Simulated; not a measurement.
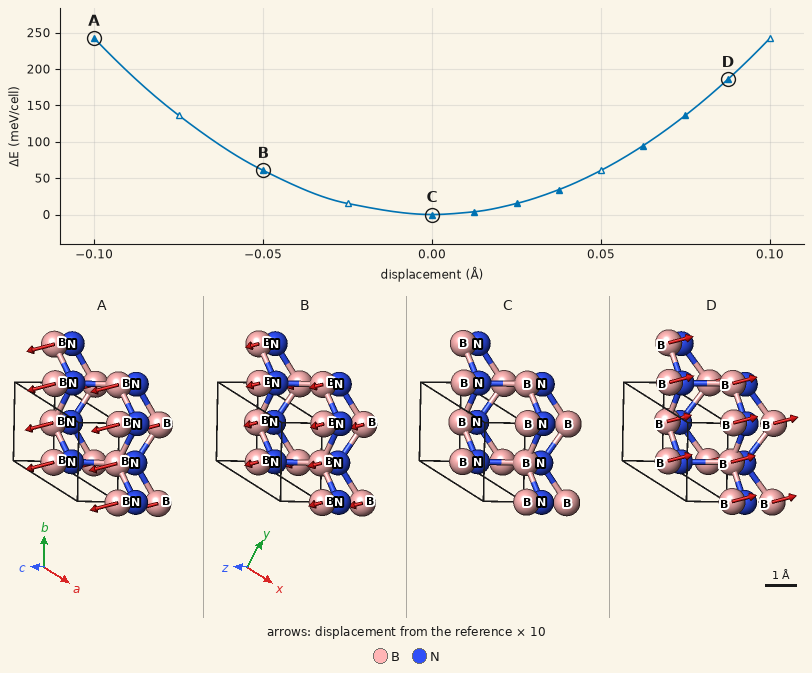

Energy scan for solid BN (P6_3mc), in which the whole B sublattice is shifted rigidly, along Cartesian [1 1 0], all else fixed. The lettered frames are marked on the plot. Hollow markers are points alike by symmetry, not computed again. The picture is a ball-and-stick view of the cell of the calculation, repeated 2 × 2 × 1 with one cell outlined, seen along the c axis, with a slight tilt. Red arrows: displacements from the reference.

The calculation used DFT PBE, scalar-relativistic, plane waves, PAW. (plane-wave cutoff 520 eV; k-point mesh 12 × 12 × 6; occupations gaussian; smearing width 0.05 eV; no spin polarisation). Energies (free energies at the smearing named) are counted from the cell as listed in its source, which wasn't relaxed.

Describe the profile.

The lowest computed point lies at the displacement 0.00 Å (0.0 meV/cell). At the ends of the scan the energy is 242.4 meV/cell (−0.10 Å) and 242.4 meV/cell (0.10 Å). A fit over the points gives a curvature at zero of about 49 eV/Å² per cell. The well is symmetric. At the highest point the shortest interatomic distance is 1.48 Å, against 1.57 Å in the reference. The distortion takes the space group from P6_3mc to P1.

The computed points:

```tsv
displacement (Å)	ΔE (meV/cell)
−0.1000	242.4
−0.0750	136.4
−0.0500	60.7
−0.0250	15.2
0.0000	0.0
0.0125	3.8
0.0250	15.2
0.0375	34.1
0.0500	60.7
0.0625	94.8
0.0750	136.4
0.0875	185.6
0.1000	242.4
```

Points that are alike by symmetry were computed once.

Timing: 9 of the runs behind this (PBE single point; inputs of 4 atoms) needed 2.5 to 18 s of wall time each (median 16 s), on one thread of Intel Xeon at 2.7 GHz. Launch command: `dft run input.yaml --threads 1 --pin off --max-ram 2560MiB --backend cpu --events-out ev --progress --plain --runs-dir out`. The hosts were shared with other jobs. The program was a development build.
